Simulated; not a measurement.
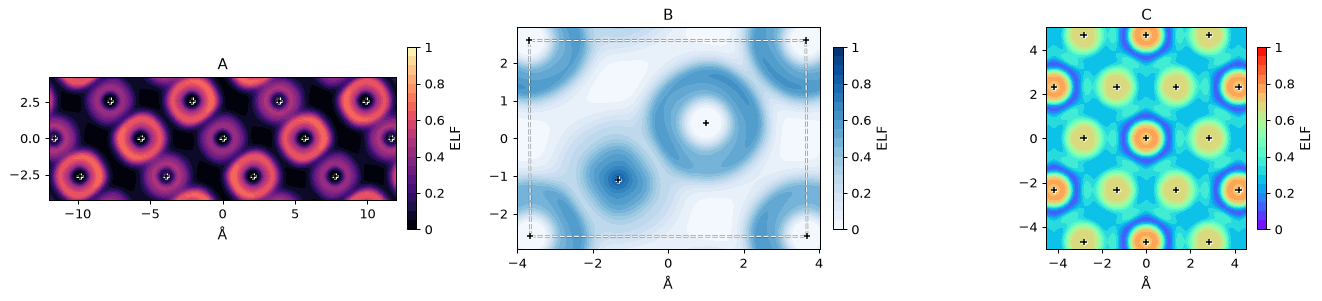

The ELF of 3 systems, each on a plane through atoms (crosses mark nuclei in the plane).

Computed with an electronic-structure code, DFT PBE, spin-orbit coupling, plane waves, PAW.

System 1: TlBiTe2, the (110) plane of the conventional cell. Space group R-3m; started from the NaFeO2 prototype.

System 2: Te2Au, the (010) plane of the conventional cell. Space group C2/m; started from the Te2Au prototype.

System 3: VPt2, the (110) plane of the conventional cell. Space group Immm; started from the VPt2 prototype; computed pressure about 5 GPa in this cell.

Question: Match each panel to its system.

Answer: Panel A is system 1, TlBiTe2: the plane holds Tl, Bi and Te. Bi–Te (3.15 Å): the ELF peaks at about 0.65 in the valence shell of Te, 1.3 Å from its nucleus, and drops to about 0.35 between the two atoms. Panel B is system 2, Te2Au: the plane holds Te and Au. Te–Au (2.77 Å): the ELF is about 0.45 at the midpoint and 0.30 at its lowest between the atoms: no localised pair shows between them. Panel C is system 3, VPt2: the plane holds V and Pt. Pt–Pt (2.68 Å): the ELF is about 0.30 at the midpoint: no localised pair shows between them.

Time and hardware: 3 timed runs behind this (PBE single point with spin-orbit coupling; inputs of 3 to 4 atoms) took 90 s to 2.4 min of wall time each, on 4 to 8 threads of AMD EPYC 9R45 (Zen 5) or Arm Neoverse V2. The hosts were shared, and the program was a development build.
